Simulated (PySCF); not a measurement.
**Electronic-structure run, with input and output: Pb (part 3 of 3)**

Pb (Fm-3m, 1 atom in the cell); Kohn-Sham DFT of a periodic cell in Gaussian orbitals, LDA, DZVP-MOLOPT-SR/GTH-PBE, no spin polarisation (PySCF 2.14.0); 7×7×7 k-mesh, fermi-dirac of 0.05 eV. The structure derives from an entry of the Crystallography Open Database. It belongs to a series of runs on one base structure; here: functional = LDA.

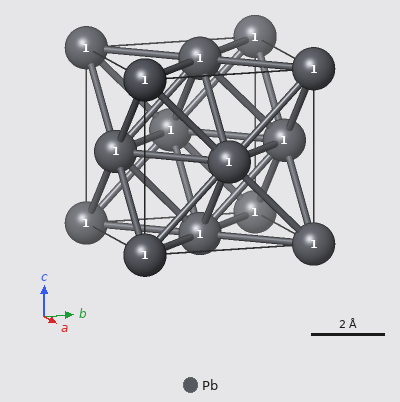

*The input geometry (ball-and-stick view of the cell 4 times as large as that of the calculation, set on its symmetry axes, seen slightly off an axis; atoms are numbered from 1 in the order of the input). An atom can appear more than once, as a periodic image.*

**The program's output, continued**
```
k -0.0000  0.2857  0.0000   -4.371 5.499 12.202 12.202 16.330 18.709 18.709
k -0.0000  0.2857  0.1429   -4.493 7.057 10.649 10.869 15.572 17.737 21.657
k -0.0000  0.2857  0.2857   -3.854 7.119 9.382 9.382 13.473 13.530 26.596
k  0.0000  0.2857  0.4286   -2.543 4.685 7.359 8.897 12.685 15.441 25.393
k  0.0000  0.2857  0.5714   -1.304 3.013 5.494 9.304 12.950 20.225 23.427
k  0.0000  0.2857  0.7143   -2.112 4.074 5.217 10.530 14.246 21.817 23.492
k -0.0000  0.2857  0.8571   -3.519 4.511 8.538 12.123 16.750 18.816 19.493
k -0.0000  0.4286  0.0000   -2.749 2.146 11.732 11.732 15.805 17.429 17.429
k  0.0000  0.4286  0.1429   -2.961 3.393 9.582 10.380 14.777 19.488 20.224
k  0.0000  0.4286  0.2857   -2.543 4.685 7.359 8.897 12.685 15.441 25.393
k -0.0000  0.4286  0.4286   -1.551 3.372 8.136 8.136 11.392 12.491 31.378
k  0.0000  0.4286  0.5714   -0.811 2.789 6.037 8.280 11.904 14.792 28.513
k  0.0000  0.4286  0.7143   -1.304 3.013 5.494 9.304 12.950 20.225 23.427
k  0.0000  0.4286  0.8571   -2.088 1.978 8.694 10.914 15.168 18.945 19.406
k -0.0000  0.5714  0.0000   -2.749 2.146 11.732 11.732 15.805 17.429 17.429
k  0.0000  0.5714  0.1429   -2.088 1.978 8.694 10.914 15.168 18.945 19.406
k -0.0000  0.5714  0.2857   -1.304 3.013 5.494 9.304 12.950 20.225 23.427
k -0.0000  0.5714  0.4286   -0.811 2.789 6.037 8.280 11.904 14.792 28.513
k -0.0000  0.5714  0.5714   -1.551 3.372 8.136 8.136 11.392 12.491 31.378
k -0.0000  0.5714  0.7143   -2.543 4.685 7.359 8.897 12.685 15.441 25.393
k  0.0000  0.5714  0.8571   -2.961 3.393 9.582 10.380 14.777 19.488 20.224
k -0.0000  0.7143  0.0000   -4.371 5.499 12.202 12.202 16.330 18.709 18.709
k  0.0000  0.7143  0.1429   -3.519 4.511 8.538 12.123 16.750 18.816 19.493
k  0.0000  0.7143  0.2857   -2.112 4.074 5.217 10.530 14.246 21.817 23.492
k -0.0000  0.7143  0.4286   -1.304 3.013 5.494 9.304 12.950 20.225 23.427
k -0.0000  0.7143  0.5714   -2.543 4.685 7.359 8.897 12.685 15.441 25.393
Mulliken charges [-0.]
nelec by numeric integration = 4.000000000000002
k  0.0000  0.0000  0.0000     -5.866   13.601   13.601   13.601   18.503   18.503   18.503   25.116
k  0.1000  0.0000  0.1000     -5.640   12.030   12.437   12.437   17.009   20.229   20.229   21.033
k  0.2000  0.0000  0.2000     -4.894    9.453   10.652   10.652   14.808   16.300   23.504   23.504
k  0.3000  0.0000  0.3000     -3.648    6.721    9.205    9.205   13.136   13.371   27.127   27.127
k  0.4000  0.0000  0.4000     -2.022    4.032    8.289    8.289   11.613   12.609   30.861   31.018
k  0.5000  0.0000  0.5000     -0.853    2.474    7.976    7.976   11.171   12.370   31.980   34.484
k  0.5000  0.1250  0.6250     -0.769    2.954    6.408    6.712   13.846   14.838   26.820   28.042
k  0.5000  0.2500  0.7500     -0.670    4.340    4.340    5.941   17.801   20.289   20.289   21.907
k  0.3750  0.3750  0.7500     -0.890    3.431    4.448    8.892   12.491   18.703   25.532   27.752
k  0.3125  0.3125  0.6250     -1.594    3.855    4.592    9.971   13.592   22.761   23.181   24.627
k  0.2500  0.2500  0.5000     -2.878    4.696    6.159   11.332   15.311   20.811   22.163   22.671
k  0.1875  0.1875  0.3750     -4.144    6.443    8.082   12.695   17.642   19.941   20.330   20.671
k  0.1250  0.1250  0.2500     -5.110    8.814   10.287   13.504   19.131   19.411   19.570   20.730
k  0.0625  0.0625  0.1250     -5.690   11.622   12.501   13.636   18.578   18.722   19.396   23.176
k  0.0000  0.0000  0.0000     -5.866   13.601   13.601   13.601   18.503   18.503   18.503   25.116
k  0.1000  0.1000  0.1000     -5.697   11.378   13.285   13.285   18.317   19.092   19.092   23.916
k  0.2000  0.2000  0.2000     -5.141    8.085   12.675   12.675   17.080   19.590   19.590   23.241
k  0.3000  0.3000  0.3000     -4.220    5.100   12.136   12.136   16.243   18.538   18.538   25.517
k  0.4000  0.4000  0.4000     -3.062    2.670   11.790   11.790   15.858   17.591   17.591   29.013
k  0.5000  0.5000  0.5000     -2.327    1.505   11.672   11.672   15.752   17.259   17.259   31.058
k  0.5312  0.4375  0.5312     -2.200    1.676   10.090   11.223   15.888   17.895   18.102   28.505
k  0.5625  0.3750  0.5625     -1.834    2.180    7.618   10.333   14.277   20.202   20.786   25.773
k  0.5938  0.3125  0.5938     -1.306    2.975    5.386    9.491   13.129   21.157   23.022   25.588
k  0.6250  0.2500  0.6250     -0.890    3.431    4.448    8.892   12.491   18.703   25.532   27.752
k  0.5625  0.2500  0.6875     -0.799    3.661    4.571    7.233   14.931   18.852   23.822   24.101
k  0.5000  0.2500  0.7500     -0.670    4.340    4.340    5.941   17.801   20.289   20.289   21.907
k  0.5000  0.3000  0.7000     -0.918    3.678    4.890    6.814   17.204   19.222   21.298   23.256
k  0.5000  0.3500  0.6500     -1.428    2.780    6.288    8.329   16.431   18.068   23.353   24.008
k  0.5000  0.4000  0.6000     -1.904    2.083    8.186    9.944   16.142   17.269   21.611   25.919
k  0.5000  0.4500  0.5500     -2.218    1.651   10.303   11.221   16.649   16.650   18.409   28.696
k  0.5000  0.5000  0.5000     -2.327    1.505   11.672   11.672   15.752   17.259   17.259   31.058
k  0.4750  0.4750  0.5500     -2.245    1.615   10.555   11.371   16.146   17.415   17.811   29.069
k  0.4500  0.4500  0.6000     -2.007    1.940    8.606   10.701   14.895   19.249   19.655   26.801
k  0.4250  0.4250  0.6500     -1.635    2.469    6.670    9.975   13.749   21.272   21.556   25.102
k  0.4000  0.4000  0.7000     -1.198    3.153    5.017    9.348   12.965   20.722   23.612   26.024
k  0.3750  0.3750  0.7500     -0.890    3.431    4.448    8.892   12.491   18.703   25.532   27.752
k  0.6250  0.2500  0.6250     -0.890    3.431    4.448    8.892   12.491   18.703   25.532   27.752
k  0.5833  0.1667  0.5833     -0.808    2.902    5.631    8.389   12.015   15.565   27.807   30.204
k  0.5417  0.0833  0.5417     -0.834    2.581    7.082    8.080   11.617   13.213   30.321   32.818
k  0.5000  0.0000  0.5000     -0.853    2.474    7.976    7.976   11.171   12.370   31.980   34.484
```

The run was set up as follows.

**Input**
```python
import json
import numpy as np
from pyscf.pbc import gto, scf, dft, df
from pyscf.pbc.tools import pyscf_ase
import spglib
from ase import Atoms
from ase.io import read

conv = read('Pb.cif')
a, x, z = spglib.find_primitive((conv.cell[:], conv.get_scaled_positions(), conv.numbers), symprec=1e-4)
atoms = Atoms(z, cell=a, scaled_positions=x, pbc=True)
cell = pyscf_ase.cell_from_ase(atoms)
cell.basis = 'DZVP-MOLOPT-SR-GTH-q4'
cell.pseudo = 'GTH-PBE-q4'
cell.ke_cutoff = 58  # hartree
cell.exp_to_discard = 0.02
cell.precision = 1e-08
cell.space_group_symmetry = True
cell.symmorphic = False
cell.max_memory = 5880  # MB
cell.verbose = 4
cell.build()

res = {}
kpts = cell.make_kpts([7, 7, 7], space_group_symmetry=True, time_reversal_symmetry=True)
cell.space_group_symmetry = False  # the mesh holds the operations; no search on the supercells of the integral code
mf = dft.KRKS(cell, kpts, xc='LDA_X,LDA_C_PW')
mf = mf.multigrid_numint()
mf = mf.smearing(sigma=0.00183747, method='fermi')  # hartree
mf.conv_tol = 1e-07
mf.max_cycle = 60

atoms.calc = pyscf_ase.PySCF(method=mf)
print('ASE energy = %.8f eV' % atoms.get_potential_energy())
mf = atoms.calc.method_scan
res.update(converged=bool(mf.converged), e_tot=mf.e_tot, nelec=cell.nelectron, nao=cell.nao, mesh=list(map(int, cell.mesh)), a=cell.lattice_vectors().tolist(), coords=cell.atom_coords().tolist(),
           mo_energy=[np.real(x).tolist() for x in mf.mo_energy], mo_occ=[np.real(x).tolist() for x in mf.mo_occ])
res.update(e_free=mf.e_free, e_zero=mf.e_zero)
res.update(kpts=kpts.kpts_scaled_ibz.tolist(), weights=kpts.weights_ibz.tolist())
res['parts'] = {k: float(np.real(v)) for k, v in mf.scf_summary.items() if np.isscalar(v)}
json.dump(res, open('results.json', 'w'))
if not mf.converged:
    raise SystemExit('SCF not converged')

print('levels (eV)')
for i, kp in enumerate(res['kpts'][:40]):
    print('k %7.4f %7.4f %7.4f  ' % tuple(kp), ' '.join('%.3f' % (x * 27.211386) for x in res['mo_energy'][i][:7]))

mf = mf.to_khf()  # unfold to the whole mesh
kpts = mf.kpts
# Mulliken populations
dm, s = np.asarray(mf.make_rdm1()), np.asarray(mf.get_ovlp())
sites = cell.aoslice_by_atom()[:, 2:]
tot = np.einsum('kij,kji->i', dm, s).real / len(kpts)
res['mulliken'] = [cell.atom_charge(i) - tot[a0:a1].sum() for i, (a0, a1) in enumerate(sites)]
print('Mulliken charges', np.round(res['mulliken'], 5))

path = pyscf_ase.bandpath(cell, npoints=40)
scaled = path.kpts
e_kn = mf.get_bands(cell.get_abs_kpts(scaled))[0]
res.update(band_k=np.asarray(scaled).tolist(), bands=np.asarray(e_kn).real.tolist())
for kp, e in zip(scaled, np.asarray(e_kn).real):
    print('k %7.4f %7.4f %7.4f  ' % tuple(kp), ' '.join('%8.3f' % (x * 27.211386) for x in e[:8]))
res['done'] = True
json.dump(res, open('results.json', 'w'))
```

**File Pb.cif**
```
data_Pb
_cell_length_a 4.95004000
_cell_length_b 4.95004000
_cell_length_c 4.95004000
_cell_angle_alpha 90.00000000
_cell_angle_beta 90.00000000
_cell_angle_gamma 90.00000000
_space_group_name_H-M_alt 'Fm-3m'
_space_group_name_Hall '-F 4 2 3'
_space_group_IT_number 225
loop_
_space_group_symop_operation_xyz
'x,y,z'
'-x,-y,-z'
'-y,x,z'
'y,-x,-z'
'-x,-y,z'
'x,y,-z'
'y,-x,z'
'-y,x,-z'
'x,-y,-z'
'-x,y,z'
'-y,-x,-z'
'y,x,z'
'-x,y,-z'
'x,-y,z'
'y,x,-z'
'-y,-x,z'
'z,x,y'
'-z,-x,-y'
'z,-y,x'
'-z,y,-x'
'z,-x,-y'
'-z,x,y'
'z,y,-x'
'-z,-y,x'
'-z,x,-y'
'z,-x,y'
'-z,-y,-x'
'z,y,x'
'-z,-x,y'
'z,x,-y'
'-z,y,x'
'z,-y,-x'
'y,z,x'
'-y,-z,-x'
'x,z,-y'
'-x,-z,y'
'-y,z,-x'
'y,-z,x'
'-x,z,y'
'x,-z,-y'
'-y,-z,x'
'y,z,-x'
'-x,-z,-y'
'x,z,y'
'y,-z,-x'
'-y,z,x'
'x,-z,y'
'-x,z,-y'
'x,y+1/2,z+1/2'
'-x,-y+1/2,-z+1/2'
'-y,x+1/2,z+1/2'
'y,-x+1/2,-z+1/2'
'-x,-y+1/2,z+1/2'
'x,y+1/2,-z+1/2'
'y,-x+1/2,z+1/2'
'-y,x+1/2,-z+1/2'
'x,-y+1/2,-z+1/2'
'-x,y+1/2,z+1/2'
'-y,-x+1/2,-z+1/2'
'y,x+1/2,z+1/2'
'-x,y+1/2,-z+1/2'
'x,-y+1/2,z+1/2'
'y,x+1/2,-z+1/2'
'-y,-x+1/2,z+1/2'
'z,x+1/2,y+1/2'
'-z,-x+1/2,-y+1/2'
'z,-y+1/2,x+1/2'
'-z,y+1/2,-x+1/2'
'z,-x+1/2,-y+1/2'
'-z,x+1/2,y+1/2'
'z,y+1/2,-x+1/2'
'-z,-y+1/2,x+1/2'
'-z,x+1/2,-y+1/2'
'z,-x+1/2,y+1/2'
'-z,-y+1/2,-x+1/2'
'z,y+1/2,x+1/2'
'-z,-x+1/2,y+1/2'
'z,x+1/2,-y+1/2'
'-z,y+1/2,x+1/2'
'z,-y+1/2,-x+1/2'
'y,z+1/2,x+1/2'
'-y,-z+1/2,-x+1/2'
'x,z+1/2,-y+1/2'
'-x,-z+1/2,y+1/2'
'-y,z+1/2,-x+1/2'
'y,-z+1/2,x+1/2'
'-x,z+1/2,y+1/2'
'x,-z+1/2,-y+1/2'
'-y,-z+1/2,x+1/2'
'y,z+1/2,-x+1/2'
'-x,-z+1/2,-y+1/2'
'x,z+1/2,y+1/2'
'y,-z+1/2,-x+1/2'
'-y,z+1/2,x+1/2'
'x,-z+1/2,y+1/2'
'-x,z+1/2,-y+1/2'
'x+1/2,y,z+1/2'
'-x+1/2,-y,-z+1/2'
'-y+1/2,x,z+1/2'
'y+1/2,-x,-z+1/2'
'-x+1/2,-y,z+1/2'
'x+1/2,y,-z+1/2'
'y+1/2,-x,z+1/2'
'-y+1/2,x,-z+1/2'
'x+1/2,-y,-z+1/2'
'-x+1/2,y,z+1/2'
'-y+1/2,-x,-z+1/2'
'y+1/2,x,z+1/2'
'-x+1/2,y,-z+1/2'
'x+1/2,-y,z+1/2'
'y+1/2,x,-z+1/2'
'-y+1/2,-x,z+1/2'
'z+1/2,x,y+1/2'
'-z+1/2,-x,-y+1/2'
'z+1/2,-y,x+1/2'
'-z+1/2,y,-x+1/2'
'z+1/2,-x,-y+1/2'
'-z+1/2,x,y+1/2'
'z+1/2,y,-x+1/2'
'-z+1/2,-y,x+1/2'
'-z+1/2,x,-y+1/2'
'z+1/2,-x,y+1/2'
'-z+1/2,-y,-x+1/2'
'z+1/2,y,x+1/2'
'-z+1/2,-x,y+1/2'
'z+1/2,x,-y+1/2'
'-z+1/2,y,x+1/2'
'z+1/2,-y,-x+1/2'
'y+1/2,z,x+1/2'
'-y+1/2,-z,-x+1/2'
'x+1/2,z,-y+1/2'
'-x+1/2,-z,y+1/2'
'-y+1/2,z,-x+1/2'
'y+1/2,-z,x+1/2'
'-x+1/2,z,y+1/2'
'x+1/2,-z,-y+1/2'
'-y+1/2,-z,x+1/2'
'y+1/2,z,-x+1/2'
'-x+1/2,-z,-y+1/2'
'x+1/2,z,y+1/2'
'y+1/2,-z,-x+1/2'
'-y+1/2,z,x+1/2'
'x+1/2,-z,y+1/2'
'-x+1/2,z,-y+1/2'
'x+1/2,y+1/2,z'
'-x+1/2,-y+1/2,-z'
'-y+1/2,x+1/2,z'
'y+1/2,-x+1/2,-z'
'-x+1/2,-y+1/2,z'
'x+1/2,y+1/2,-z'
'y+1/2,-x+1/2,z'
'-y+1/2,x+1/2,-z'
'x+1/2,-y+1/2,-z'
'-x+1/2,y+1/2,z'
'-y+1/2,-x+1/2,-z'
'y+1/2,x+1/2,z'
'-x+1/2,y+1/2,-z'
'x+1/2,-y+1/2,z'
'y+1/2,x+1/2,-z'
'-y+1/2,-x+1/2,z'
'z+1/2,x+1/2,y'
'-z+1/2,-x+1/2,-y'
'z+1/2,-y+1/2,x'
'-z+1/2,y+1/2,-x'
'z+1/2,-x+1/2,-y'
'-z+1/2,x+1/2,y'
'z+1/2,y+1/2,-x'
'-z+1/2,-y+1/2,x'
'-z+1/2,x+1/2,-y'
'z+1/2,-x+1/2,y'
'-z+1/2,-y+1/2,-x'
'z+1/2,y+1/2,x'
'-z+1/2,-x+1/2,y'
'z+1/2,x+1/2,-y'
'-z+1/2,y+1/2,x'
'z+1/2,-y+1/2,-x'
'y+1/2,z+1/2,x'
'-y+1/2,-z+1/2,-x'
'x+1/2,z+1/2,-y'
'-x+1/2,-z+1/2,y'
'-y+1/2,z+1/2,-x'
'y+1/2,-z+1/2,x'
'-x+1/2,z+1/2,y'
'x+1/2,-z+1/2,-y'
'-y+1/2,-z+1/2,x'
'y+1/2,z+1/2,-x'
'-x+1/2,-z+1/2,-y'
'x+1/2,z+1/2,y'
'y+1/2,-z+1/2,-x'
'-y+1/2,z+1/2,x'
'x+1/2,-z+1/2,y'
'-x+1/2,z+1/2,-y'
loop_
_atom_site_label
_atom_site_type_symbol
_atom_site_symmetry_multiplicity
_atom_site_Wyckoff_symbol
_atom_site_fract_x
_atom_site_fract_y
_atom_site_fract_z
_atom_site_occupancy
Pb1 Pb 4 a 0.0000000000 0.0000000000 0.0000000000 1
```

Command:
```bash
OMP_NUM_THREADS=4 python -u run.py > log
```

**Summary**

```json
{"quantity": "outcome", "value": "converged"}
{"quantity": "space group (tolerance 0.01 Å)", "value": "Fm-3m (225)"}
{"quantity": "electrons treated", "value": "4"}
{"quantity": "free energy", "value": "−97.1300 eV"}
{"quantity": "total energy", "value": "−97.1270 eV"}
{"quantity": "Fermi energy", "value": "5.727 eV"}
{"quantity": "gap on the k-point mesh", "value": "none (metallic)"}
{"quantity": "hardware", "value": "4 threads of Arm Neoverse V1, 24 GiB of memory available, shared host"}
```

**Remarks**

Spin–orbit coupling is left out, which matters for Pb.
